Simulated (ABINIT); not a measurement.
## Effective mass calculation of Ga$_{2}$AsP (part 1 of 3)

- system: Ga$_{2}$AsP (4 atoms in the cell)
- method: Kohn-Sham DFT of a periodic cell, LDA, JTH PAW LDA v2.0, no spin polarisation (ABINIT 10.8.3)

The structure derives from a Materials Project entry.

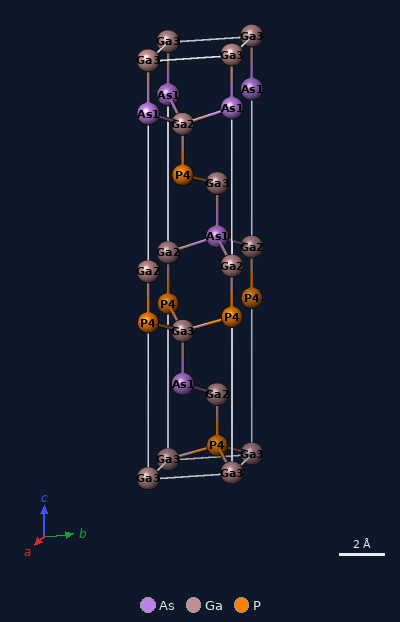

Figure 1. The input geometry (ball-and-stick view of the cell 3 times as large as that of the calculation, set on its symmetry axes, seen slightly off an axis; atoms are numbered from 1 in the order of the input). An atom can appear more than once, as a periodic image. Near neighbours in the periodic cell (some may lie outside the picture): As has 4 Ga at 2.42 to 2.45 Å; Ga has 3 As at 2.42 Å and 1 P at 2.36 Å; Ga has 1 As at 2.45 Å and 3 P at 2.39 Å; P has 4 Ga at 2.36 to 2.39 Å.

## Key numbers

- outcome: converged
- space group (tolerance 0.01 Å): R3m (160)
- electrons treated: 46
- free energy: −7605.4265 eV
- Fermi energy: 4.750 eV
- pressure: −2.65 GPa
- largest force (length of the vector): 0.018 eV/Å
- hardware: 1 thread of Arm Neoverse V1, 112 GiB of memory available, shared host

## Remarks

Points of doubt noted for this run: cutoff too low for stress.

## The input
```
# Datasets
ndtset 3

# Pseudopotentials
pp_dirpath "./"
pseudos "As.LDA_PW-JTH.xml, Ga.LDA_PW-JTH.xml, P.LDA_PW-JTH.xml"

# Structure
acell 6.806626324 6.806626324 6.806626324 Angstrom
rprim
     0.2887053504     0.1666841118     0.9427967053
    -0.2887053504     0.1666841118     0.9427967053
     0.0000000000    -0.3333682235     0.9427967053
ntypat 3
znucl 33 31 15
natom 4
typat 1 2 2 3
xred
   0.8750665300   0.8750665300   0.8750665300
   0.4975089600   0.4975089600   0.4975089600
   0.0024443000   0.0024443000   0.0024443000
   0.3749802200   0.3749802200   0.3749802200

# Plane-wave basis
ecut 15.0
pawecutdg 30.0

# Exchange and correlation
ixc 7

# Bands and occupations
occopt 1

# SCF cycle
nstep 80
diemac 6.0

# Output
iomode 3
prteig 0
prtebands 0

# Dataset 1: ground state
kptopt1 1
ngkpt1 6 6 6
nshiftk1 1
shiftk1 0.0 0.0 0.0
nband1 23
tolvrs1 1.0e-11
prtden1 1
prtwf1 0

# Datasets 2 and 3: the band edges
kptopt2 0
nkpt2 1
kpt2
  0.0 0.0 0.0
istwfk2 1*1
nband2 28
getden2 1
kptopt3 0
nkpt3 1
kpt3
  0.0 0.0 0.0
istwfk3 1*1
nband3 28
getden3 1

# Dataset 2: bands at fixed density
iscf2 -2
nbdbuf2 2
tolwfr2 1.0e-20
nstep2 200

# Dataset 3: effective masses
iscf3 -3
getwfk3 2
rfelfd3 2
rfdir3 1 1 1
nqpt3 1
qpt3 0.0 0.0 0.0
tolwfr3 1.0e-20
nbdbuf3 2
nstep3 200
efmas3 1
efmas_bands3 22 24
efmas_calc_dirs3 1
efmas_n_dirs3 5
efmas_dirs3
  1 0 0
  0 1 0
  0 0 1
  1 1 0
  1 1 1
efmas_ntheta3 60
prtwf3 0
prtden3 0
prtpot3 0
```

Command:
```bash
abinit run.abi > log 2>&1
```

## What the program printed
```
.Version 10.8.3 of ABINIT
 DATASET    1 : space group R3 m (#160); Bravais hR (rhombohedral)
================================================================================
 Values of the parameters that define the memory need for DATASET  1.
     intxc =       0    ionmov =       0      iscf =      17    lmnmax =      18
     lnmax =       6     mgfft =      48  mpssoang =       3    mqgrid =    3001
     natom =       4  nloc_mem =       2    nspden =       1   nspinor =       1
    nsppol =       1      nsym =       6    n1xccc =       1    ntypat =       3
    occopt =       1   xclevel =       1
       mpw =        1625          nfft =      110592          nkpt =          32
 PAW method is used; the additional fine FFT grid is defined by:
   mgfftf=        64    nfftf =    262144
================================================================================
================================================================================

 DATASET    2 : space group R3 m (#160); Bravais hR (rhombohedral)
================================================================================
 Values of the parameters that define the memory need for DATASET  2.
     intxc =       0    ionmov =       0      iscf =      -2    lmnmax =      18
     lnmax =       6     mgfft =      48  mpssoang =       3    mqgrid =    3001
     natom =       4  nloc_mem =       2    nspden =       1   nspinor =       1
    nsppol =       1      nsym =       6    n1xccc =       1    ntypat =       3
    occopt =       1   xclevel =       1
       mpw =        1617          nfft =      110592          nkpt =           1
 PAW method is used; the additional fine FFT grid is defined by:
   mgfftf=        64    nfftf =    262144
================================================================================
================================================================================

 DATASET    3 : space group R3 m (#160); Bravais hR (rhombohedral)
================================================================================
 Values of the parameters that define the memory need for DATASET  3 (RF).
     intxc =       0      iscf =      -3    lmnmax =      18     lnmax =       6
     mgfft =      48  mpssoang =       3    mqgrid =    3001     natom =       4
  nloc_mem =       2    nspden =       1   nspinor =       1    nsppol =       1
      nsym =       6    n1xccc =       1    ntypat =       3    occopt =       1
   xclevel =       1
      nfft =      110592          nkpt =           1
================================================================================
================================================================================

--------------------------------------------------------------------------------
------------- Echo of variables that govern the present computation ------------
--------------------------------------------------------------------------------
 -outvars: echo values of preprocessed input variables --------
            acell      1.2862659594E+01  1.2862659594E+01  1.2862659594E+01 Bohr
              amu      7.49215900E+01  6.97230000E+01  3.09737620E+01
           diemac      6.00000000E+00
             ecut      1.50000000E+01 Hartree
           getden1          0
           getden2          1
           getden3          1
           getwfk1          0
           getwfk2          0
           getwfk3          2
             iscf1         17
             iscf2         -2
             iscf3         -3
              ixc           7
           jdtset        1    2    3
           kptopt1          1
           kptopt2          0
           kptopt3          0
         kptrlatt        6    0    0      0    6    0      0    0    6
          kptrlen1     4.45622237E+01
          kptrlen2     3.00000000E+01
          kptrlen3     3.00000000E+01
            natom           4
            nband1         23
            nband2         28
            nband3         28
           nbdbuf1          0
           nbdbuf2          2
           nbdbuf3          2
           ndtset           3
            ngfft          48      48      48
          ngfftdg          64      64      64
             nkpt1         32
             nkpt2          1
             nkpt3          1
             nqpt1          0
             nqpt2          0
             nqpt3          1
            nstep1         80
            nstep2        200
            nstep3        200
             nsym           6
           ntypat           3
        optdriver1          0
        optdriver2          0
        optdriver3          1
        pawecutdg      3.00000000E+01 Hartree
           prtden1          1
           prtden2          1
           prtden3          0
        prtebands           0
           prteig           0
            prtwf1          0
            prtwf2          1
            prtwf3          0
           rfelfd1          0
           rfelfd2          0
           rfelfd3          2
            rprim      2.8870535040E-01  1.6668411180E-01  9.4279670530E-01
                      -2.8870535040E-01  1.6668411180E-01  9.4279670530E-01
                       0.0000000000E+00 -3.3336822350E-01  9.4279670530E-01
           shiftk1     0.00000000E+00  0.00000000E+00  0.00000000E+00
           shiftk2     5.00000000E-01  5.00000000E-01  5.00000000E-01
           shiftk3     5.00000000E-01  5.00000000E-01  5.00000000E-01
          spgroup         160
           tolvrs1     1.00000000E-11
           tolvrs2     0.00000000E+00
           tolvrs3     0.00000000E+00
           tolwfr1     0.00000000E+00
           tolwfr2     1.00000000E-20
           tolwfr3     1.00000000E-20
            typat      1  2  2  3
           useylm           1
           xangst      3.3098025075E-16  5.9562501075E-10  1.6846601112E+01
                       1.6402283337E-17  3.3863575588E-10  9.5779403182E+00
                      -5.9797396372E-20  1.6637427249E-12  4.7057161583E-02
                      -2.6150864271E-17  2.5523504815E-10  7.2190421810E+00
            xcart      6.2546202700E-16  1.1255681441E-09  3.1835462254E+01
                       3.0995823347E-17  6.3992883506E-10  1.8099684052E+01
                      -1.1300070219E-19  3.1440180940E-12  8.8925147655E-02
                      -4.9417971428E-17  4.8232433873E-10  1.3642012614E+01
             xred      8.7506653000E-01  8.7506653000E-01  8.7506653000E-01
                       4.9750896000E-01  4.9750896000E-01  4.9750896000E-01
                       2.4443000000E-03  2.4443000000E-03  2.4443000000E-03
                       3.7498022000E-01  3.7498022000E-01  3.7498022000E-01
            znucl       33.00000   31.00000   15.00000

================================================================================

 chkinp: Checking input parameters for consistency, jdtset=   1.

 chkinp: Checking input parameters for consistency, jdtset=   2.

 chkinp: Checking input parameters for consistency, jdtset=   3.

================================================================================
== DATASET  1 ==================================================================

--- !DatasetInfo
iteration_state: {dtset: 1, }
dimensions: {natom: 4, nkpt: 32, mband: 23, nsppol: 1, nspinor: 1, nspden: 1, mpw: 1625, }
cutoff_energies: {ecut:  15.0, pawecutdg:  30.0, }
electrons: {nelect:   4.60000000E+01, charge:   0.00000000E+00, occopt:   1.00000000E+00, tsmear:   1.00000000E-02, }
meta: {optdriver: 0, ionmov: 0, optcell: 0, iscf: 17, paral_kgb: 0, }
...

 Exchange-correlation functional for the present dataset will be:
  LDA: Perdew-Wang 92 LSD fit to Ceperley-Alder data - ixc=7
  J.P.Perdew and Y.Wang, PRB 45, 13244 (1992)

 Real(R)+Recip(G) space primitive vectors, cartesian coordinates (Bohr,Bohr^-1):
 R(1)=  3.7135186  2.1440010 12.1268731  G(1)=  0.1346432  0.0777363  0.0274872
 R(2)= -3.7135186  2.1440010 12.1268731  G(2)= -0.1346432  0.0777363  0.0274872
 R(3)=  0.0000000 -4.2880020 12.1268731  G(3)=  0.0000000 -0.1554726  0.0274872
 Unit cell volume ucvol=  5.7930953E+02 bohr^3
 Angles (23,13,12)=  3.35609262E+01  3.35609262E+01  3.35609262E+01 degrees

 Coarse grid specifications (used for wave-functions):

 getcut: wavevector=  0.0000  0.0000  0.0000  ngfft=  48  48  48
         ecut(hartree)=     15.000   => boxcut(ratio)=   2.14042

 Fine grid specifications (used for densities):

 getcut: wavevector=  0.0000  0.0000  0.0000  ngfft=  64  64  64
         ecut(hartree)=     30.000   => boxcut(ratio)=   2.01851

--- Pseudopotential description ------------------------------------------------
- pspini: atom type   1  psp file is ./As.LDA_PW-JTH.xml
 Pseudopotential format is: paw10
 basis_size (lnmax)=  6 (lmn_size= 18), orbitals=   0   0   1   1   2   2
 Spheres core radius: rc_sph= 2.10391912
 Shapefunction is BESSEL type: shapef(r,l)=aa(1,l)*jl(q(1,l)*r)+aa(2,l)*jl(q(2,l)*r)
 Radius for shape functions =  1.70360438
 Compensation charge density is not taken into account in XC energy/potential

- pspini: atom type   2  psp file is ./Ga.LDA_PW-JTH.xml
 Pseudopotential format is: paw10
 basis_size (lnmax)=  6 (lmn_size= 18), orbitals=   0   0   1   1   2   2
 Spheres core radius: rc_sph= 2.10359248
 Shapefunction is BESSEL type: shapef(r,l)=aa(1,l)*jl(q(1,l)*r)+aa(2,l)*jl(q(2,l)*r)
 Radius for shape functions =  1.80829011
 Compensation charge density is not taken into account in XC energy/potential

- pspini: atom type   3  psp file is ./P.LDA_PW-JTH.xml
 Pseudopotential format is: paw10
 basis_size (lnmax)=  4 (lmn_size=  8), orbitals=   0   0   1   1
 Spheres core radius: rc_sph= 1.60765221
 Shapefunction is SIN type: shapef(r)=[sin(pi*r/rshp)/(pi*r/rshp)]**2
 Radius for shape functions =  1.60765221
 Compensation charge density is not taken into account in XC energy/potential

   3.05607931E+03                                ecore*ucvol(ha*bohr**3)
--------------------------------------------------------------------------------

================================================================================

--- !BeginCycle
iteration_state: {dtset: 1, }
solver: {iscf: 17, nstep: 80, nline: 4, wfoptalg: 10, }
tolerances: {tolvrs: 1.00E-11, }
...

     iter   Etot(hartree)      deltaE(h)  residm     nres2
 ETOT  1  -278.74648265167    -2.787E+02 2.506E-01 5.029E+00
 ETOT  2  -279.49854869190    -7.521E-01 6.489E-03 2.242E+00
 ETOT  3  -279.49451979828     4.029E-03 1.966E-04 2.887E-01
 ETOT  4  -279.49427800763     2.418E-04 3.028E-04 3.640E-02
 ETOT  5  -279.49426167151     1.634E-05 7.484E-05 7.407E-03
 ETOT  6  -279.49426486277    -3.191E-06 9.301E-05 1.399E-03
 ETOT  7  -279.49426840119    -3.538E-06 2.376E-06 2.855E-04
 ETOT  8  -279.49426925095    -8.498E-07 2.475E-06 3.977E-05
 ETOT  9  -279.49426930625    -5.530E-08 1.890E-07 4.948E-06
 ETOT 10  -279.49426934406    -3.781E-08 6.787E-09 8.408E-07
 ETOT 11  -279.49426934444    -3.854E-10 3.801E-09 1.553E-07
 ETOT 12  -279.49426934445    -5.059E-12 2.513E-10 1.074E-08
 ETOT 13  -279.49426934452    -7.810E-11 2.611E-11 3.350E-09
 ETOT 14  -279.49426934452     3.183E-12 1.193E-11 4.565E-10
 ETOT 15  -279.49426934452     1.421E-12 8.785E-13 6.248E-11
 ETOT 16  -279.49426934452    -9.095E-13 3.621E-13 3.993E-12

 At SCF step   16       nres2   =  3.99E-12 < tolvrs=  1.00E-11 =>converged.

 Cartesian components of stress tensor (hartree/bohr^3)
  sigma(1 1)=  8.86800530E-05  sigma(3 2)= -3.25096631E-13
  sigma(2 2)=  8.86800533E-05  sigma(3 1)=  0.00000000E+00
  sigma(3 3)=  9.25635036E-05  sigma(2 1)=  0.00000000E+00

--- !ResultsGS
iteration_state: {dtset: 1, }
comment   : Summary of ground state results
lattice_vectors:
- [  3.7135186,   2.1440010,  12.1268731, ]
- [ -3.7135186,   2.1440010,  12.1268731, ]
- [  0.0000000,  -4.2880020,  12.1268731, ]
lattice_lengths: [  12.86266,   12.86266,   12.86266, ]
lattice_angles: [ 33.561,  33.561,  33.561, ] # degrees, (23, 13, 12)
lattice_volume:   5.7930953E+02
convergence: {deltae: -9.095E-13, res2:  3.993E-12, residm:  3.621E-13, diffor: null, }
etotal    :  -2.79494269E+02
entropy   :   0.00000000E+00
fermie    :   1.74566402E-01
cartesian_stress_tensor: # hartree/bohr^3
- [  8.86800530E-05,   0.00000000E+00,   0.00000000E+00, ]
- [  0.00000000E+00,   8.86800533E-05,  -3.25096631E-13, ]
- [  0.00000000E+00,  -3.25096631E-13,   9.25635036E-05, ]
pressure_GPa:  -2.6471E+00
xred      :
- [  8.7507E-01,   8.7507E-01,   8.7507E-01, As]
- [  4.9751E-01,   4.9751E-01,   4.9751E-01, Ga]
- [  2.4443E-03,   2.4443E-03,   2.4443E-03, Ga]
- [  3.7498E-01,   3.7498E-01,   3.7498E-01,  P]
cartesian_forces: # hartree/bohr
- [ -5.52217277E-20,  -3.30282751E-20,   6.81448701E-05, ]
- [  4.89918734E-20,   1.21026594E-19,   3.56230383E-04, ]
- [ -3.51801491E-20,  -9.23637110E-20,  -2.85477615E-04, ]
- [  4.14100034E-20,   4.36539210E-21,  -1.38897638E-04, ]
force_length_stats: {min:   6.81448701E-05, max:   3.56230383E-04, mean:   2.12187626E-04, }
...

 Integrated electronic density in atomic spheres:
 ------------------------------------------------
 Atom  Sphere_radius  Integrated_density
    1        2.10392         12.74472603
    2        2.10359         11.11215016
    3        2.10359         11.08415692
    4        1.60765          1.57774833

================================================================================

 ----iterations are completed or convergence reached----

 Mean square residual over all n,k,spin=   28.175E-15; max=  36.210E-14
 reduced coordinates (array xred) for    4 atoms
       0.875066530000      0.875066530000      0.875066530000
       0.497508960000      0.497508960000      0.497508960000
       0.002444300000      0.002444300000      0.002444300000
       0.374980220000      0.374980220000      0.374980220000
 rms dE/dt=  2.9227E-03; max dE/dt=  3.4433E-03; dE/dt below (all hartree)
    1      -0.000845062928     -0.000845062928     -0.000845062928
    2      -0.004338639380     -0.004338639380     -0.004338639380
    3       0.003443272066      0.003443272066      0.003443272066
    4       0.001665715293      0.001665715293      0.001665715293

 cartesian coordinates (angstrom) at end:
    1      0.00000000000000     0.00000000059563    16.84660111214395
    2      0.00000000000000     0.00000000033864     9.57794031824938
    3     -0.00000000000000     0.00000000000166     0.04705716158338
    4     -0.00000000000000     0.00000000025524     7.21904218103735

 cartesian forces (hartree/bohr) at end:
    1     -0.00000000000000    -0.00000000000000     0.00006814487005
    2      0.00000000000000     0.00000000000000     0.00035623038288
    3     -0.00000000000000    -0.00000000000000    -0.00028547761474
    4      0.00000000000000     0.00000000000000    -0.00013889763820
 frms,max,avg= 1.3914436E-04 3.5623038E-04   0.000E+00  0.000E+00  1.540E-06 h/b

 cartesian forces (eV/Angstrom) at end:
    1     -0.00000000000000    -0.00000000000000     0.00350415010846
    2      0.00000000000000     0.00000000000000     0.01831810279804
    3     -0.00000000000000    -0.00000000000000    -0.01467984917797
    4      0.00000000000000     0.00000000000000    -0.00714240372852
 frms,max,avg= 7.1550906E-03 1.8318103E-02   0.000E+00  0.000E+00  7.920E-05 e/A
 length scales= 12.862659593754 12.862659593754 12.862659593754 bohr
              =  6.806626324000  6.806626324000  6.806626324000 angstroms
 Fermi (or HOMO) energy (hartree) =   0.17457   Average Vxc (hartree)=  -0.34599
 Eigenvalues (hartree) for nkpt=  32  k points:
 kpt#   1, nband= 23, wtk=  0.00463, kpt=  0.0000  0.0000  0.0000 (reduced coord)
  -1.11646   -1.11628   -1.11628   -1.11595   -1.11595   -0.37626   -0.37405   -0.37405
  -0.37149   -0.37149   -0.37049   -0.36866   -0.36866   -0.36603   -0.36603   -0.29328
  -0.22180   -0.07458    0.12702    0.12702    0.17087    0.17457    0.17457
 prteigrs : prtvol=0 or 1, do not print more k-points.
```
